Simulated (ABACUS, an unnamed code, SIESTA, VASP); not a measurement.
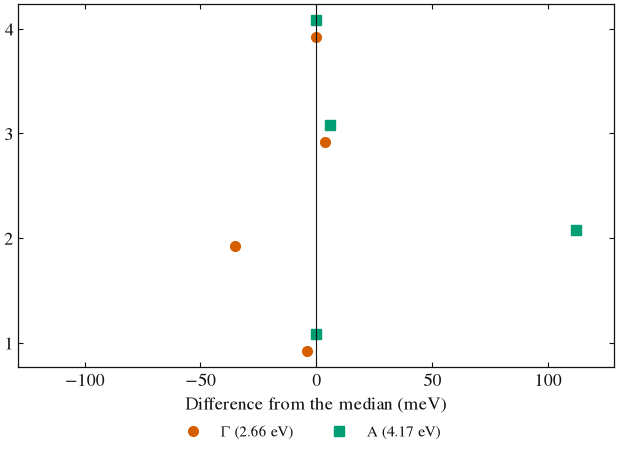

Lowest conduction level at each named k point, counted from the valence-band top at Γ, for wurtzite MgSe, space group P6_3mc (No. 186), 4 atoms in the cell; a = 4.221 Å, c = 6.817 Å (hexagonal axes). Four programs ran PBE (no spin polarisation, no spin-orbit coupling) on the same cell and 7×7×4 k mesh. The plot shows each result less the median of the plane-wave and all-electron runs, which the legend gives.

Question: The programs are ABACUS, the unnamed code (PAW made for the crystal), SIESTA and VASP. Which number lies farthest out, and which program is it likely to be?

Answer: Number 2, off by +112 meV at A; it is SIESTA (local basis). The numbers: 1 ABACUS; 2 SIESTA; 3 the unnamed code (PAW made for the crystal); 4 VASP.

The plane-wave and all-electron programs (ABACUS, the unnamed code (PAW made for the crystal) and VASP) agree within 9 meV at these points; their potentials differ as well, also in the shells treated as valence. SIESTA departs by up to +112 meV (at A).

```csv
program,kind,valence electrons,Γ (eV),A (eV)
ABACUS,plane waves,52,2.654,4.174
SIESTA,local basis,52,2.623,4.286
unnamed code (PAW made for the crystal),all-electron,–,2.662,4.180
VASP,plane waves,16,2.658,4.174
```

Settings. PseudoDojo NC SR 0.4.1 PBE standard, 1184 eV cutoff, Fermi-Dirac smearing of 0.05 eV (ABACUS). PseudoDojo 0.4 standard (PBE files), Fermi-Dirac smearing of 0.05 eV (SIESTA 5.4.2). PAW data sets made for the crystal, fixed occupations (unnamed code). VASP PAW PBE potentials, release 64 (Se, Mg), 520 eV cutoff, Fermi-Dirac smearing of 0.05 eV (VASP 6.6.1).

Spin-orbit coupling is left out, which matters for Se. LDA, GGA and most meta-GGA functionals understate gaps. The usual form of MgSe is rocksalt. SIESTA: the basis of atomic orbitals isn't converged, which shifts gaps and empty levels.

Time and hardware:

|  | ABACUS | unnamed code | SIESTA | VASP |
| --- | --- | --- | --- | --- |
| wall time | – | 80 s | – | – |
| run on | 4 cores (one MPI rank each) | 2 threads | 1 thread | 1 core |
| processor | AMD EPYC 9R14 (Zen 4) | Intel Xeon Platinum 8488C (Sapphire Rapids) | Arm Neoverse V2 | Intel Xeon Platinum 8375C (Ice Lake) |
| launch command | `OMP_NUM_THREADS=1 mpirun -np 4 abacus > log` | `dft run input.yaml --threads 2 --pin off --max-ram 6144MiB --backend cpu --events-out ev --progress --plain --runs-dir out` | `siesta MgSe.fdf > MgSe.out 2>&1` | `mpirun -np 1 vasp_std > vasp.out` |

Each time is that of a single run on a shared host, so it is rough. A run may also have computed things that aren't shown. The unnamed code was a development build.
